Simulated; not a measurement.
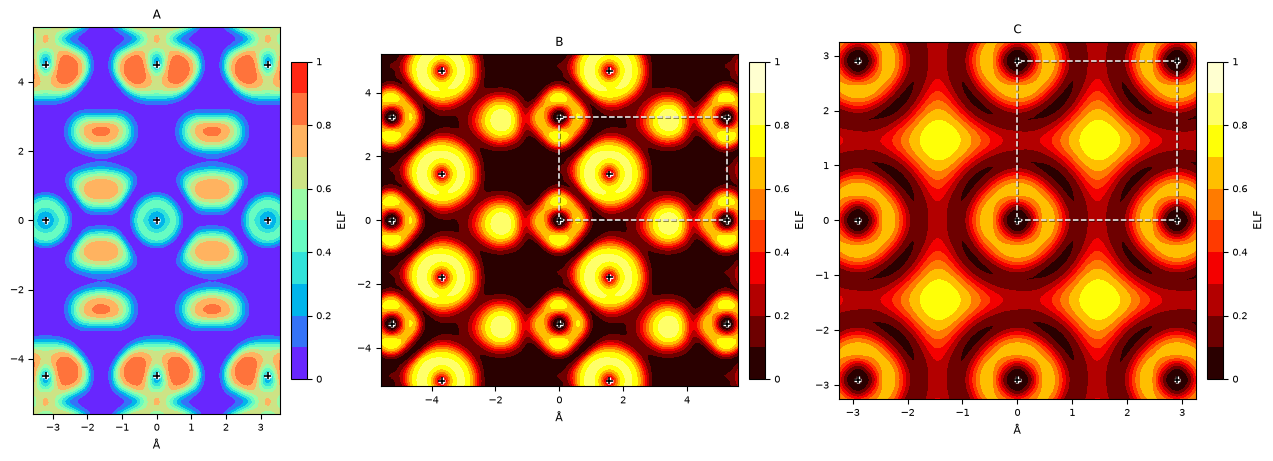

The electron localisation function of 3 systems, each on a plane through atoms (crosses mark nuclei in the plane).

All numbers below come from DFT r2SCAN, scalar-relativistic, plane waves, PAW.

System 1: MgO2, the (100) plane of the conventional cell. Space group R-3m; a structure from a database of computed crystals, not necessarily the ambient phase; computed pressure about −5 GPa in this cell.

```yaml
crystal:
  lattice:
    - [3.20952, 0.00000, 0.00000]
    - [-1.60476, 2.77953, 0.00000]
    - [0.00000, 0.00000, 10.48194]
  atoms:
    - { symbol: Mg, position: [0.00000, 0.00000, 0.00000] }
    - { symbol: Mg, position: [0.66667, 0.33333, 0.33333] }
    - { symbol: Mg, position: [0.33333, 0.66667, 0.66667] }
    - { symbol: O, position: [0.33333, 0.66667, 0.09545] }
    - { symbol: O, position: [0.00000, 0.00000, 0.42879] }
    - { symbol: O, position: [0.66667, 0.33333, 0.76212] }
    - { symbol: O, position: [0.33333, 0.66667, 0.23788] }
    - { symbol: O, position: [0.00000, 0.00000, 0.57121] }
    - { symbol: O, position: [0.66667, 0.33333, 0.90455] }
```

System 2: TiO, the (010) plane of the conventional cell. Space group Cm; changed on purpose from its base cell (all Ti atoms moved +0.250 Å, as atom 1 towards its neighbour atom 2 (O) at 2.384 A); not relaxed (largest force 0.4 eV/Å); computed pressure about −36 GPa in this cell; computed without spin polarisation.

```xyz
4
Lattice="-4.5465 -2.6249 0.0000 -1.5155 2.6249 0.0000 0.0000 0.0000 -3.2377" Properties=species:S:1:pos:R:3 pbc="T T T"
Ti   -3.1899   -1.8417   -0.1698
Ti   -1.6744    0.7832   -0.1698
O    -3.0310    0.0000   -1.6188
O     0.0000    0.0000   -1.6188
```

System 3: Ti, the (001) plane of the standardised cell. Space group P-1; changed on purpose from its base cell (all atoms moved at random, sigma 0.05 A a component); not relaxed (largest force 0.3 eV/Å); computed without spin polarisation.

```xyz
2
Lattice="0.0000 -2.0552 -2.0552 0.0000 2.0552 -2.0552 4.1103 0.0000 0.0000" Properties=species:S:1:pos:R:3 pbc="T T T"
Ti    0.9972   -0.0200   -1.0544
Ti    3.1131    0.0200   -3.0559
```

### Match each panel to its system.

Panel A is system 1, MgO2: the plane holds Mg and O. Panel B is system 2, TiO: the plane holds Ti and O. Ti–O (2.13 Å): the ELF peaks at about 0.85 in the valence shell of O, 0.6 Å from its nucleus, and is about 0.15 at the midpoint: no localised pair shows between them. Panel C is system 3, Ti: the plane holds Ti. Ti–Ti (2.91 Å): the ELF is about 0.25 at the midpoint: no shared electron pair shows on this line.

Time and hardware: 3 timed runs behind this (r2SCAN single point; inputs of 2 to 3 atoms) needed 7.4 to 53 s of wall time each, on one thread of AMD EPYC (Zen 3) or Intel Xeon 6975P-C (Granite Rapids). Launch command: `dft run input.yaml --threads 1 --pin off --max-ram 2560MiB --backend cpu --events-out ev --progress --plain --runs-dir out`. The hosts were shared, so the times are rough. The program was a development build.
